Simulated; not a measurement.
EuSe (space group Fm-3m, No. 225): coordinates from a relaxation with DFT PBE, scalar-relativistic, plane waves, PAW.

Space group Fm-3m (No. 225). a = 6.108 Å, b = 6.108 Å, c = 6.108 Å, α = 90.00°, β = 90.00°, γ = 90.00°
```
atom  site  symmetry       x       y       z
  Eu    4a      m-3m  0.0000  0.0000  0.0000
  Se    4b      m-3m  0.5000  0.0000  0.0000
```

Describe how the polyhedra about Eu are linked (bonds: Eu–Se below 3.4 Å).

Eu: EuSe6 octahedron, sharing corners with six neighbours and edges with twelve neighbours.

They form a three-dimensional framework of corner- and edge-sharing octahedra.

Centre to centre across a shared corner: 6.11 Å; across a shared edge: 4.32 Å.

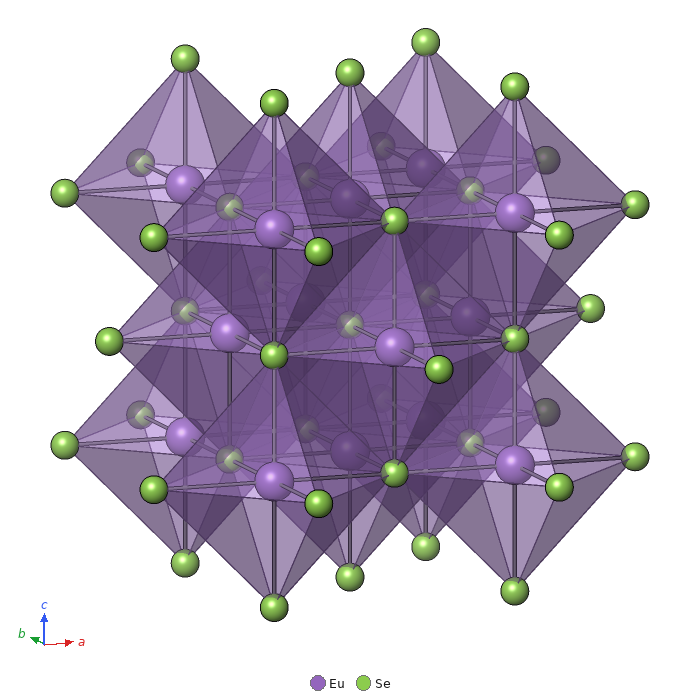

Polyhedra are drawn about Eu (bonds: Eu–Se below 3.4 Å); other atoms are plain spheres.

Run time: the PBE cell relaxation behind this (2 atoms in its input) needed 1.7 min on one thread of Intel Xeon Platinum 8259CL (Skylake/Cascade Lake), with a peak memory of 0.68 GiB. The host was shared, so the time is rough. The program was a development build.
